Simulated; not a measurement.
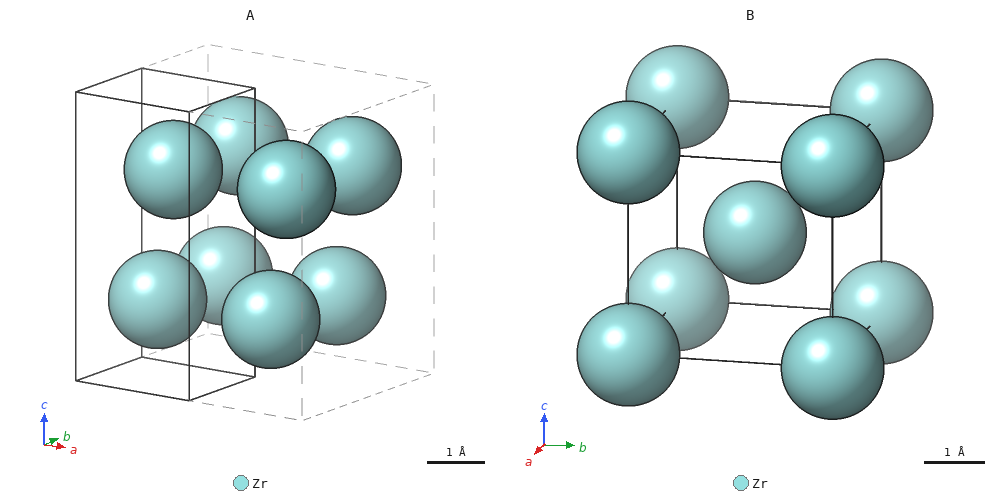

Two structures of Zr, each relaxed (cell and atoms) at zero pressure; conventional cells in solid outline, small ones repeated, each panel with its own scale. Alike in all runs: unnamed code; functional PBEsol; potentials all-electron LAPW, scalar-relativistic; occupations fermi-dirac, width 0.05 eV; no spin polarisation; no spin-orbit coupling.

Name the structure in each panel.

Answer. A: hexagonal close-packed (Mg type), P6₃/mmc; B: body-centred cubic (W type), Im-3m.

Which of these is lowest in energy, and how far above it do the others lie?

Answer. A, then B (+78 meV/atom), static energies at zero smearing.

Collect the results in a table.

Answer.
| panel | space group | E − E(lowest) (meV/atom) | volume (Å³/atom) |
| --- | --- | --- | --- |
| A | P6₃/mmc | 0 | 22.5 |
| B | Im-3m | 78 | 22.0 |

The starts are database entries or structure types tried for this composition, and the most stable form need not be among them.

Timing: two timed runs behind this (PBEsol cell relaxation) took 14 s of wall time each, on one thread of AMD EPYC 9R45 (Zen 5) or Intel Xeon at 2.5 GHz (Skylake/Cascade Lake). The hosts were shared with other jobs. The program was a development build.
